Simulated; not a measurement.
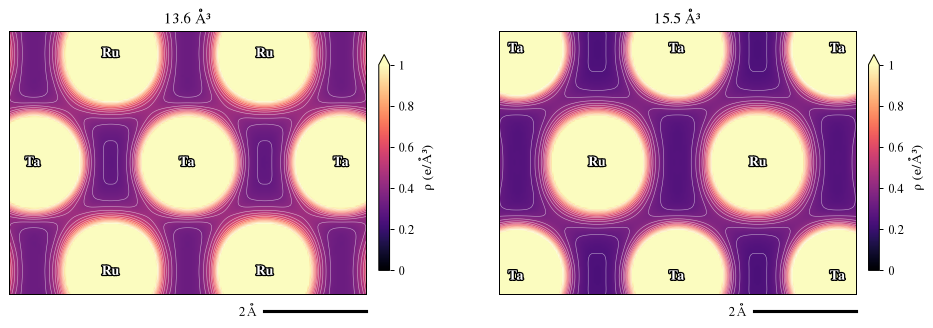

TaRu. The valence charge density (pseudo) of cells scaled evenly to different volumes (given per atom above each panel), on the (101) plane of each (indices in the axes of the cell below), at one length scale and on one colour scale.

Computed without spin polarisation.

Method: DFT PBEsol, scalar-relativistic, plane waves, PAW.

The density is the valence pseudo-density of a PAW calculation; it isn't the true density close to the nuclei.

The largest cell:

```xyz
2
Lattice="3.1398 0.0000 0.0000 0.0000 3.1398 0.0000 0.0000 0.0000 3.1398" Properties=species:S:1:pos:R:3 pbc="T T T"
Ta    1.5699    1.5699    1.5699
Ru    0.0000    0.0000    0.0000
```

| volume (Å³/atom) | Ta–Ru contact in the plane (Å) | ρ at its midpoint (e/Å³) | pressure (GPa) | 
| --- | --- | --- | --- |
| 13.62 | 2.606 | 0.444 | 45.4 | 
| 15.01 | 2.692 | ? | ? | 
| 15.48 | 2.719 | 0.372 | 0.0 | 

**What values belong in the row with question marks?**

Over the known rows ln ρ falls by 1.57 per Å of Ta–Ru distance (the line through the two), which gives 0.388 e/Å³ at 2.692 Å; the calculation gives 0.388 e/Å³. For the pressure, a straight line in volume between the neighbouring rows gives 11.5 GPa; the calculation gives 8.8, lower because pressure rises ever faster on compression.

Timing: 3 timed runs behind this (PBEsol single point; inputs of 2 atoms) took 2.4 to 19 s of wall time each, on one thread of Intel Xeon 6975P-C (Granite Rapids). Launch command: `dft run input.yaml --threads 1 --pin off --max-ram 2560MiB --backend cpu --events-out ev --progress --plain --runs-dir out`. The hosts were shared with other jobs. The program was a development build.
